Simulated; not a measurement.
# BaTiO$_{3}$: 6 runs along one coordinate

System: BaTiO$_{3}$ (Pm, 10 atoms in the cell).
Method: DFT r2SCAN+U, scalar-relativistic, plane waves, PAW, Ueff = 4 eV on Ti d, no spin polarisation.

The 6 runs differ only in the geometry, by a shift of atoms along one path in a fixed cell. The shift s is measured from run 4: O5 moves along the Cartesian direction (0.00, 1.00, 0.00), and O6, O7, O8, O9 and O10 with it in fixed proportion. The structure derives from an entry of the Crystallography Open Database.

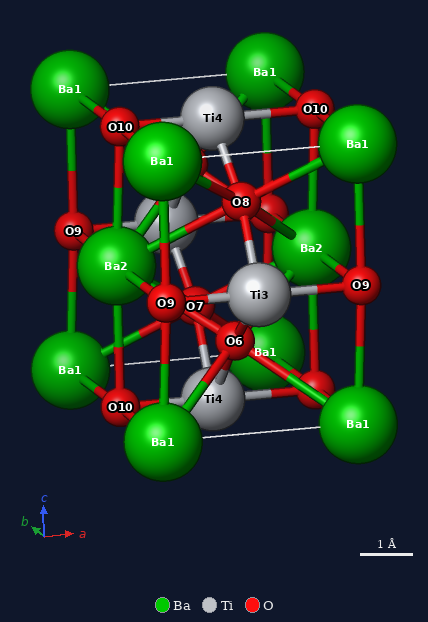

Figure 1. The structure of run 4 (ball-and-stick view of the cell of the calculation, seen slightly off an axis; atoms are numbered from 1 in the order of the input). An atom can appear more than once, as a periodic image.

### Input of run 4
```yaml
crystal:
  lattice:
    - [0.0, -2.8424767306, -2.8480072403]
    - [-3.9951440287, 2.8424767306, -2.8480072403]
    - [3.9951440287, 2.8424767306, -2.8480072403]
  atoms:
    - { symbol: Ba, position: [0.9955385558, 0.9978246571, 0.9978246571] }
    - { symbol: Ba, position: [0.9955385558, 0.4978246571, 0.4978246571] }
    - { symbol: Ti, position: [0.4861933194, 0.9933296949, 0.4933296949] }
    - { symbol: Ti, position: [0.4861933194, 0.4933296949, 0.9933296949] }
    - { symbol: O, position: [0.4895243968, 0.760593312, 0.760593312] }
    - { symbol: O, position: [0.4895243968, 0.260593312, 0.260593312] }
    - { symbol: O, position: [0.5214161099, 0.7559136656, 0.2559136656] }
    - { symbol: O, position: [0.5214161099, 0.2559136656, 0.7559136656] }
    - { symbol: O, position: [0.0119880776, -0.006215243, 0.493784757] }
    - { symbol: O, position: [0.0119880776, 0.493784757, -0.006215243] }
basis:
  ecutwfc: 500
kpoints:
  mp_grid: { grid: [6, 4, 4] }
hamiltonian:
  xc: r2scan
  hubbard: { sites: [{ species: Ti, l: d, u_eff: 4.0 }] }
scf:
  occupations: { method: gaussian, width: 0.05 }
output:
  forces: true
  stress: true
  eigenvalues: true
```

Command:
```bash
dft run input.yaml --threads 2 --pin off --max-ram 5120MiB --backend cpu --events-out ev --progress --plain --runs-dir out
```

Run 2 differs from it as follows:
```diff
-    - { symbol: Ba, position: [0.9955385558, 0.9978246571, 0.9978246571] }
-    - { symbol: Ba, position: [0.9955385558, 0.4978246571, 0.4978246571] }
-    - { symbol: Ti, position: [0.4861933194, 0.9933296949, 0.4933296949] }
-    - { symbol: Ti, position: [0.4861933194, 0.4933296949, 0.9933296949] }
-    - { symbol: O, position: [0.4895243968, 0.760593312, 0.760593312] }
-    - { symbol: O, position: [0.4895243968, 0.260593312, 0.260593312] }
-    - { symbol: O, position: [0.5214161099, 0.7559136656, 0.2559136656] }
-    - { symbol: O, position: [0.5214161099, 0.2559136656, 0.7559136656] }
-    - { symbol: O, position: [0.0119880776, -0.006215243, 0.493784757] }
-    - { symbol: O, position: [0.0119880776, 0.493784757, -0.006215243] }
+    - { symbol: Ba, position: [0.995649242, 0.9977692419, 0.9977692419] }
+    - { symbol: Ba, position: [0.995649242, 0.4977692419, 0.4977692419] }
+    - { symbol: Ti, position: [0.4866559656, 0.9930949475, 0.4930949475] }
+    - { symbol: Ti, position: [0.4866559656, 0.4930949475, 0.9930949475] }
+    - { symbol: O, position: [0.5210488006, 0.7446932866, 0.7446932866] }
+    - { symbol: O, position: [0.5210488006, 0.2446932866, 0.2446932866] }
+    - { symbol: O, position: [0.4877152987, 0.75599549, 0.25599549] }
+    - { symbol: O, position: [0.4877152987, 0.25599549, 0.75599549] }
+    - { symbol: O, position: [0.0118302336, 0.0107809474, 0.5107809474] }
+    - { symbol: O, position: [0.0118302336, 0.5107809474, 0.0107809474] }
```

### Results, with one run withheld

```tsv
run	shift s of O5 (Å)	free energy per atom, from the lowest run given (meV)	pressure (GPa)	gap on the mesh (eV)	force along the path (eV/Å)
1	−0.2100	11.88	0.14	2.81	2.668
2	−0.1800	?	?	?	?
3	−0.1500	0.00	0.03	2.82	1.306
4	0.0000	4.93	0.07	2.82	−1.978
5	0.0150	8.16	0.10	2.82	−2.320
6	0.0300	11.90	0.13	2.81	−2.668
```

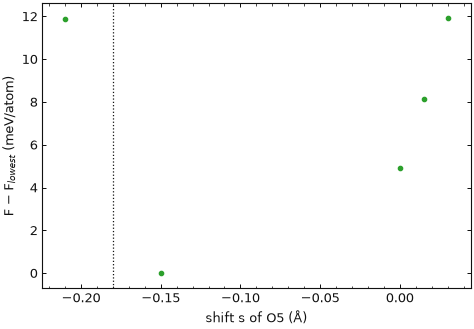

Figure 2. Free energy per atom of the runs given; the dotted line marks run 2.

Estimate the energy of run 2 from the others.

A cubic polynomial in the coordinate, fitted to the 5 runs given, misses them by under 0.01 meV per atom. With x = s + 0.0630, it reads F = −3.197 + 59.165 x + 1105.7 x² + 37.482 x³ (meV per atom). At run 2 it gives 4.96 meV per atom, and the run itself gives 4.92. The slope of the fit gives a force −dF/ds of 1.980 eV/Å along the path (summed over the atoms that move), and the printed forces give 1.977 eV/Å. The fit has its minimum at s = −0.0898 Å.

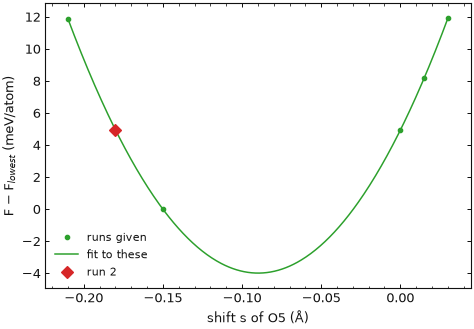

Figure 3. The fit and the withheld run.

### Output, shortened to warnings, some set-up lines, iterations and results (run 2)
```
Basis set: ecut = 500 eV, 3291 PW (Γ), exchange–correlation on 120×180×180 points (64 copies of the dense FFT grid, shifted against one another)
Symmetry: 4 space group operations
k-points: 34 of 96 (time reversal used)
Initial density: superposition of atomic densities (chi_scale 0.1, normalization cell, long waves of neutral atoms under a Hubbard term (reshape's long-wave potential 0.00 eV rms, cloud 2.81 Å wide))
[...]
SCF iter   1: F=—  HF=-20361.602038 eV  |F-HF|=—  |Δ(HF+E_count)|=         —  Δρ=6.82e-2  dr2=8.48e0  dr2_τ=7.34e-1  ethr=3.10e-3  ⟨swp⟩=8.2  Hψ=7982  notcnv=0
SCF iter   2: F=—  HF=-20360.768209 eV  |F-HF|=—  |Δ(HF+E_count)|=   8.34e-1  Δρ=3.43e-2  dr2=1.23e0  dr2_τ=1.95e-1  ethr=3.10e-3  ⟨swp⟩=4.0  Hψ=3942  notcnv=0  defer=99
SCF iter   3: F=—  HF=-20360.769897 eV  |F-HF|=—  |Δ(HF+E_count)|=   1.69e-3  Δρ=1.38e-2  dr2=2.62e-1  dr2_τ=2.30e-2  ethr=1.54e-3  ⟨swp⟩=2.3  Hψ=2479  notcnv=0  defer=99
SCF iter   4: F=—  HF=-20360.791916 eV  |F-HF|=—  |Δ(HF+E_count)|=   2.20e-2  Δρ=6.07e-3  dr2=3.93e-2  dr2_τ=5.95e-3  ethr=3.28e-4  ⟨swp⟩=2.8  Hψ=2978  notcnv=0  defer=91
SCF iter   5: F=—  HF=-20360.791516 eV  |F-HF|=—  |Δ(HF+E_count)|=   4.00e-4  Δρ=1.95e-3  dr2=4.82e-3  dr2_τ=4.02e-4  ethr=4.92e-5  ⟨swp⟩=3.3  Hψ=3341  notcnv=0  defer=75
SCF iter   6: F=—  HF=-20360.791280 eV  |F-HF|=—  |Δ(HF+E_count)|=   2.36e-4  Δρ=4.70e-4  dr2=3.20e-4  dr2_τ=2.66e-5  ethr=6.02e-6  ⟨swp⟩=2.5  Hψ=2877  notcnv=0  defer=75
SCF iter   7: F=—  HF=-20360.791274 eV  |F-HF|=—  |Δ(HF+E_count)|=   6.43e-6  Δρ=2.24e-4  dr2=6.48e-5  dr2_τ=5.62e-6  ethr=4.00e-7  ⟨swp⟩=2.0  Hψ=2344  notcnv=0  defer=75
SCF iter   8: F=—  HF=-20360.791261 eV  |F-HF|=—  |Δ(HF+E_count)|=   1.22e-5  Δρ=3.82e-5  dr2=1.06e-6  dr2_τ=2.31e-7  ethr=8.10e-8  ⟨swp⟩=2.0  Hψ=2544  notcnv=0  defer=75
SCF iter   9: F=-20360.791262 eV  HF=-20360.791262 eV  |F-HF|=2.97e-8  |Δ(HF+E_count)|=   8.21e-7  Δρ=5.80e-6  dr2=2.69e-8  dr2_τ=5.13e-9  ethr=1.25e-10  ⟨swp⟩=11.7  Hψ=9116  …
SCF 1 converged in 9 iterations: F = -20360.791262 eV  dr2 = 2.69e-8
SCF converged after 9 iterations
Free energy (F): -20360.791262 eV
Harris-Foulkes:  -20360.791262 eV  (|F-HF|=2.97e-8)
Internal energy: -20360.791262 eV  (E = F + TS)
E sigma→0 (E₀):  -20360.791262 eV
Fermi energy:    11.445907 eV
--- Per-component energies (eV) ---
  E_band       = -362.187197
  E_kinetic    = 1946.493384
  E_local      = -4208.552737  (includes V_loc(G=0)·N_el)
  E_nonlocal   = 396.013141
  E_hartree    = 1636.994010
  E_xc         = -951.286984
  E_vxc        = -1209.240709  (∫ρ·V_xc dr)
  E_hubbard    = 6.520691  (on-site DFT+U / exact-exchange correction)
  E_vhub       = 4.607233  (the Hubbard potential's part of the band-sum identity)
  E_paw        = -13568.326821  (= ΣΔE_a)
  E_vpaw       = -638.995465  (= ΣTr[D̂ρ^β])
  E_aug_tail   = 0.006149  (compensation charges beyond the density's cutoff)
  E_vtau       = 73.495162  (kinetic-family band-sum trace: ∫τ·v_τ [+ j·A + Jᵃ·Aᵃ] dr)
  E_ewald      = -5618.094367
  E_core_change = -0.557728  (= ΣΔE_core)
  E_smearing   = -0.000000  (= −TS)
  E_closure    = -0.000000  (closes the sum)
  Σ components = -20360.791262   (vs F -20360.791262, Δ=0.00e0)
--- Forces (eV/Å), atoms counted from 1 ---
  atom   1  Ba    -0.00000000     0.00993847    -0.00110394
  atom   2  Ba    -0.00000000     0.00993847    -0.00110394
  atom   3  Ti     0.00000000     0.01806455     0.00103277
  atom   4  Ti     0.00000000     0.01806455     0.00103277
  atom   5  O     -0.00000000     0.46052966     0.00020060
  atom   6  O     -0.00000000     0.46052966     0.00020060
  atom   7  O     -0.00000000    -0.23327541    -0.24884542
  atom   8  O     -0.00000000    -0.23327541    -0.24884542
  atom   9  O      0.00000000    -0.25529760     0.24880863
  atom  10  O      0.00000000    -0.25529760     0.24880863
  max |Σ_I F_I| component: 1.85e-4 eV/Å
--- Stress (GPa, compression-positive) ---
        0.039894       0.000000      -0.000000
        0.000000      -0.031407      -0.413279
       -0.000000      -0.413277       0.211523
  P = ⅓ Tr σ = 0.0733 GPa (0.733 kbar)
Occupation matrices written to [file]
```

Time and hardware: 6 timed runs behind this (r2SCAN+U single point; inputs of 10 atoms) needed 12 to 13 s of wall time each (median 13 s), on 2 threads of AMD EPYC 9R45 (Zen 5). The hosts were shared with other jobs. The program was a development build.
